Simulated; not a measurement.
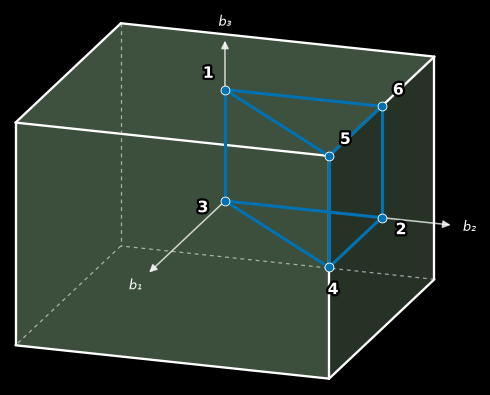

For AlGaN2, the input geometry of an electronic-structure calculation (not necessarily at equilibrium): the first Brillouin zone of a primitive tetragonal lattice (tP; extended symbol tP1) is drawn with its special points numbered. The drawing is computed from the coordinates (standard cell, symmetry found to 0.002 Å).

a = 3.168 Å, b = 3.168 Å, c = 4.463 Å, α = 90.00°, β = 90.00°, γ = 90.00°.

Labels and path follow the convention of Hinuma et al. (2017), as computed by seekpath; the arrows show the directions of the reciprocal primitive vectors b₁, b₂, b₃, in which coordinates are given.

Give the label and coordinates of each numbered point.

| no. | label | coordinates |
| --- | --- | --- |
| 1 | Z | (0, 0, 1/2) |
| 2 | X | (0, 1/2, 0) |
| 3 | Γ | (0, 0, 0) |
| 4 | M | (1/2, 1/2, 0) |
| 5 | A | (1/2, 1/2, 1/2) |
| 6 | R | (0, 1/2, 1/2) |

Time and hardware: a run of the PBE single point behind this (32 atoms in its input) took 24 s of wall time on 4 threads of Arm Neoverse V1, with a peak memory of 1.3 GiB. The host was shared with other jobs. The program was a development build.
